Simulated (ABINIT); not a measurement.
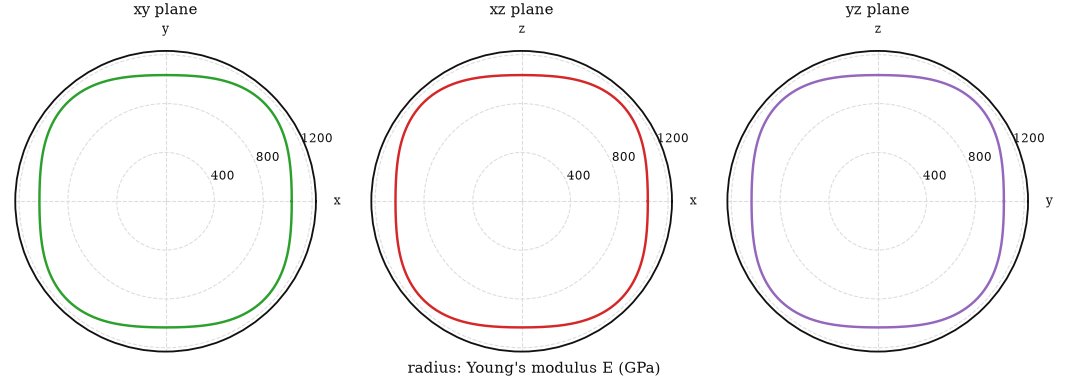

Plotted: Young's modulus as a function of direction in the xy, xz and yz planes.

Computed with ABINIT 10.8.3: plane-wave DFT, no spin polarisation; elastic constants in Voigt order on the axes of the given cell. Level: PBE.

### For which of these solids was it computed?
A. C, Fd-3m (No. 227), 5.7 Å³/atom
B. CsBr, Pm-3m (No. 221), 42.4 Å³/atom
C. SiC, F-43m (No. 216), 10.5 Å³/atom

A, C: E along x, y, z: 1030, 1030, 1030 GPa. The others give: CsBr, E along x, y, z: 25.1, 25.1, 25.1 GPa; SiC, E along x, y, z: 322, 322, 322 GPa.

Time and hardware: 3 timed runs behind this (PBE elastic-constant) needed 4.1 to 9.7 min of wall time each, on one thread of Arm Neoverse V1 or Intel Xeon at 2.7 GHz. Shared hosts.
